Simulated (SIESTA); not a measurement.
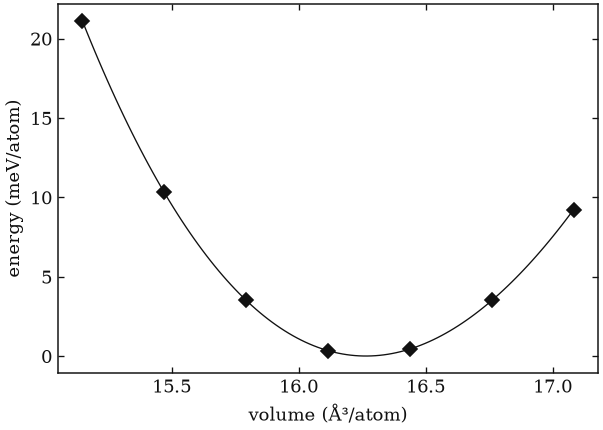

The picture above shows the energy against volume.

How it was computed, with SIESTA 5.4.2: DFT in numerical atomic orbitals with pseudopotentials, no spin polarisation; energies at scaled volumes of the given cell, shape and fractions fixed, counted from the fit's minimum, third-order Birch-Murnaghan fit. Level: LDA.

**For which of these solids was it computed?**
A. BN, P1 (No. 1)
B. Al, Im-3m (No. 229)
C. BaTiO₃, P4mm (No. 99)

B, Al: energy from 0.34 meV/atom to 21.09 meV/atom, V0 16.27 Å³/atom, B0 78.2 GPa. The others give: BaTiO₃, energy from 0.23 meV/atom to 60.73 meV/atom, V0 12.41 Å³/atom, B0 194 GPa; BN, energy from 0.00 meV/atom to 28.48 meV/atom, V0 8.253 Å³/atom, B0 275 GPa.

For Al, limits of the calculation: mulliken charges mean little with such far-reaching orbitals.

For BN, limits of the calculation: mulliken charges mean little with such far-reaching orbitals; the atomic fractions, and in a volume scan the shape, are frozen while scaling, which makes layered, chain and framework solids too stiff.

For BaTiO₃, limits of the calculation: mulliken charges mean little with such far-reaching orbitals; the atomic fractions, and in a volume scan the shape, are frozen while scaling, which makes layered, chain and framework solids too stiff.

Cost: 3 timed runs behind this (LDA equation of state) needed 4.1 to 34 min of wall time each, on one thread of various Arm Neoverse and Intel Xeon processors. The hosts were shared, so the times are rough.
